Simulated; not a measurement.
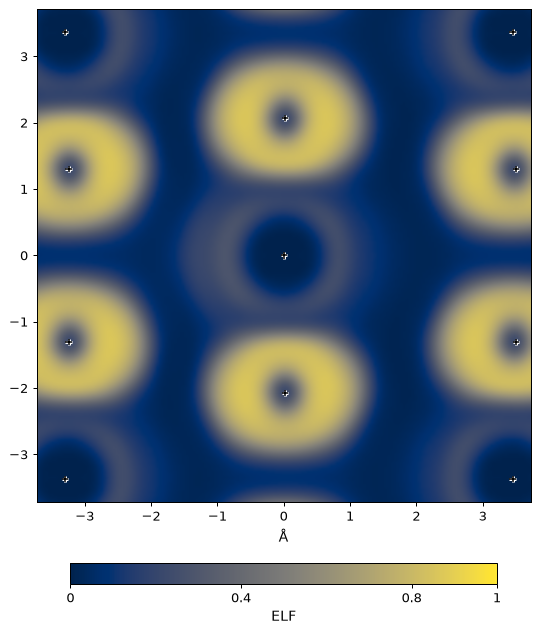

The ELF on a plane through atoms (crosses mark nuclei in the plane).

Method: DFT PBEsol, scalar-relativistic, plane waves, PAW.

Candidates:
A. Mg15O16 (cell charge −1, with a compensating background) (cell with a defect), a = 7.30 Å, b = 7.30 Å, c = 7.30 Å, α = 109.47°, β = 109.47°, γ = 109.47°. Spin-polarised.
B. Sn8O15 (cell with a defect), a = 6.74 Å, b = 6.74 Å, c = 8.00 Å, α = 114.92°, β = 114.92°, γ = 90.00°. The program warned that a starting moment wasn't kept; spin-polarised, but the moments vanished.
C. TePb, a = 6.45 Å, b = 6.45 Å, c = 6.45 Å, α = 90.00°, β = 90.00°, γ = 90.00°. Space group Fm-3m; a cell that goes back to a database of computed crystals (as listed there, or changed since), not necessarily the ambient phase.

Which candidate gave the map?

Candidate B: Sn8O15 on the (001) plane of the calculation cell, which holds Sn and O. Sn–O (2.07 Å): the ELF peaks at about 0.80 in the valence shell of O, 0.6 Å from its nucleus, and is about 0.25 at the midpoint; no shared electron pair shows on this line.

Wall-clock times: PBEsol cell relaxation (2 atoms), 1.2 s on 8 threads of Arm Neoverse V2; PBEsol relaxation (2 runs, 23 to 31 atoms), 60 s to 3.1 min each on 8 threads of Arm Neoverse V1. The times give a sense of scale, and aren't a controlled comparison. The hosts were shared with other jobs. The program was a development build.
